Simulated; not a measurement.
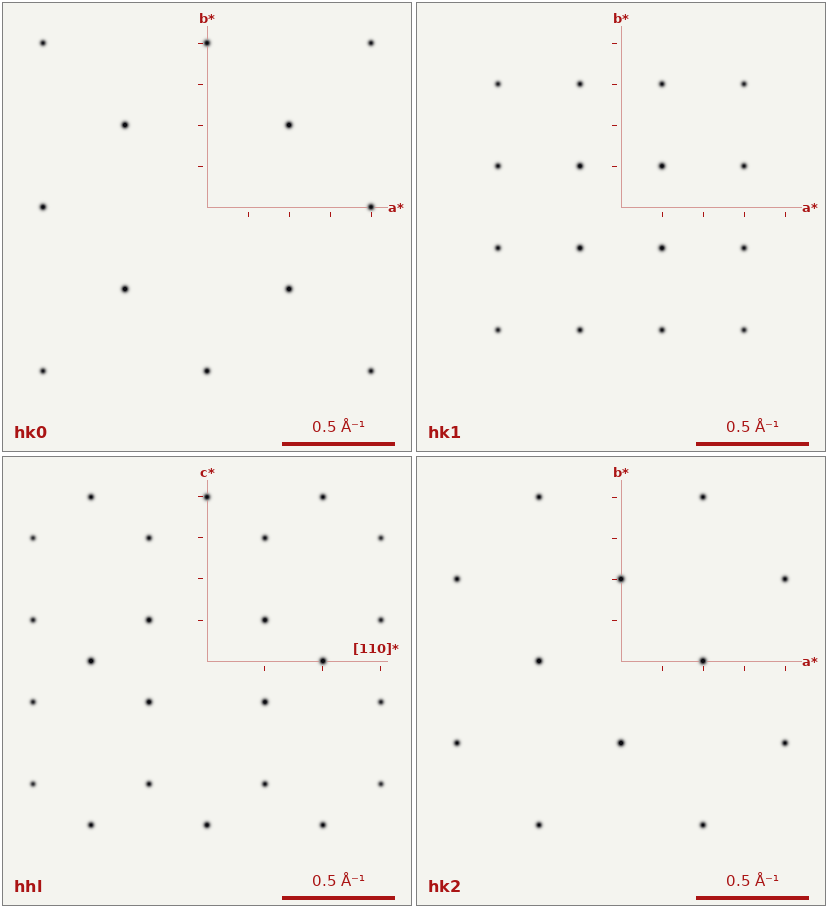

Simulated precession-type sections (X-rays; kinematic intensities, B = 0.5 Å²). The ticks mark integer indices of the conventional cell.

Read the reciprocal cell and give the direct cell.

a* = 0.184, b* = 0.184, c* = 0.184 Å⁻¹; the cell is cubic with a = 5.45 Å.

List the systematic absences.

Reflections are present only under these conditions. hkl: h + k = 2n, h + l = 2n; hk0: h = 2n, h + k = 4n; hhl: h + l = 2n; h00: h = 4n. The lattice is face-centred (F). Further gaps, such as 2 2 2, 4 4 2, come from atoms on special positions, not from the group's general conditions.

Which space groups fit?

The intensities have Laue symmetry m-3m (the hk0 layer shows 4mm, hk1 shows 4mm). With these conditions only Fd-3m (No. 227) fits. The compound is Si. Structure: the end point of a relaxation with the program, DFT, r2SCAN, plane waves (500 eV) with PAW, scalar-relativistic.

Time and hardware: the r2SCAN relaxation behind this (2 atoms in its input) took 9.5 s of wall time on one thread (processor not recorded). The program was a development build.
